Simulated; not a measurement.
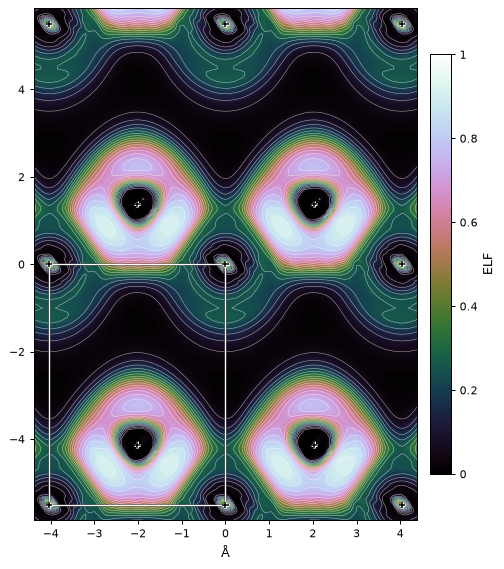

The electron localisation function on a plane through atoms (crosses mark nuclei in the plane).

All numbers below come from DFT PBE, scalar-relativistic, plane waves, PAW.

Candidates:
A. CoO, a = 3.20 Å, b = 3.20 Å, c = 15.29 Å, α = 90.00°, β = 90.00°, γ = 120.00°. Space group R3m; a cell that goes back to a database of computed crystals (as listed there, or changed since), not necessarily the ambient phase; spin-polarised.
B. ZnSnO$_{3}$, a = 5.34 Å, b = 5.34 Å, c = 14.21 Å, α = 90.00°, β = 90.00°, γ = 120.00°. Space group R3c; a cell that goes back to a database of computed crystals (as listed there, or changed since), not necessarily the ambient phase.
C. GaP, a = 3.75 Å, b = 4.04 Å, c = 5.51 Å, α = 90.00°, β = 90.00°, γ = 90.00°. Space group Imm2; changed on purpose from its base cell (strain +0.0750 x Voigt [0, 0, 0, 0, 0, 1], atoms carried along); not relaxed (largest force 0.5 eV/Å).

Which candidate gave the map?

Answer. Candidate C: GaP on the (100) plane of the conventional cell, which holds Ga and P. Ga–P (2.44 Å): the ELF peaks at about 0.90 in the valence shell of P, 0.8 Å from its nucleus, and is about 0.75 at the midpoint.

Wall-clock times, where recorded: PBE single point (2 atoms), 11 s on one thread of Intel Xeon Platinum 8259CL (Skylake/Cascade Lake); PBE cell relaxation (10 atoms), 3 min on 2 threads of Arm Neoverse N1. This isn't a like-for-like benchmark. The hosts were shared with other jobs. The program was a development build.
